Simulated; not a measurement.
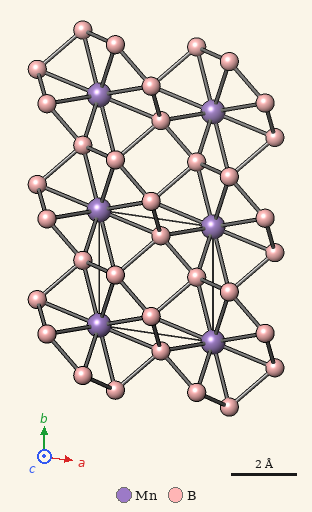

Starting structure of solid MnB$_{4}$ (set up in C2/m). Style: ball-and-stick. Shown: the cell of the calculation, repeated 1 × 2 × 1 with one cell outlined, along the c axis.

Theory: DFT r2SCAN, scalar-relativistic, plane waves, PAW.

Input file:
```yaml
crystal:
  lattice:
    - [2.7382075534, -2.6835, 0.0]
    - [2.7382075534, 2.6835, 0.0]
    - [-1.5746866048, 0.0, 2.4933855001]
  atoms:
    - { symbol: Mn, position: [0.0, 0.0, 0.0], spin: 0.72 }
    - { symbol: B, position: [0.5427, 0.8569, 0.2029] }
    - { symbol: B, position: [0.1431, 0.4573, 0.7971] }
    - { symbol: B, position: [0.4573, 0.1431, 0.7971] }
    - { symbol: B, position: [0.8569, 0.5427, 0.2029] }
basis:
  ecutwfc: 500
kpoints:
  mp_grid: { grid: [10, 10, 14] }
hamiltonian:
  xc: r2scan
scf:
  occupations: { method: gaussian, width: 0.1 }
output:
  forces: true
  stress: true
  eigenvalues: true
  populations: true
  write_density: true
  write_potential: true
  elf: true
  volumetric_format: npy
magnetization:
  spin_polarized: true
relax:
  adjacent_minimum: "off"
  f_tol: 0.005
  max_steps: 80
  cell: { stress_tol: 0.05 }
```

Command:
```bash
dft run input.yaml --threads 1 --pin off --max-ram 2560MiB --backend cpu --events-out ev --progress --plain --runs-dir out
```

Where does the relaxation end?

Answer. The largest moves relative to the cell, 0.022 Å, are those of B2, B3, B4 and B5. B2 goes roughly along [1 3 0]. Mn stays in place. The volume changes by −0.7 %, with a = b 3.834 → 3.827 Å (−0.2 %), c 2.949 → 2.947 Å (−0.1 %), α 112.4° → 112.6°, β 112.4° → 112.6°, γ 88.8° → 88.6°. Among the contacts that change: B2–B4 1.852 → 1.816 Å, B2–B3 1.850 → 1.877 Å, B2–B5 1.686 → 1.704 Å, Mn1–B2 2.060 → 2.049 Å. The space group (tolerance 0.01 Å) goes from C2/m (No. 12) to Immm (No. 71). After 4 accepted moves (5 points after the start) the energy has fallen by 4.8 meV per atom. The largest force component goes from 0.42 to 0.0019 eV/Å. Pressure: −2.18 GPa at the start and 0.01 GPa at the end. At 1 point the geometry stayed and the basis and grid were re-selected for the new cell (energy shift of less than 0.05 meV per atom at most each time). Cost: 11 min on 1 thread of Arm Neoverse V2, with other jobs on the host, peak memory 0.91 GiB.
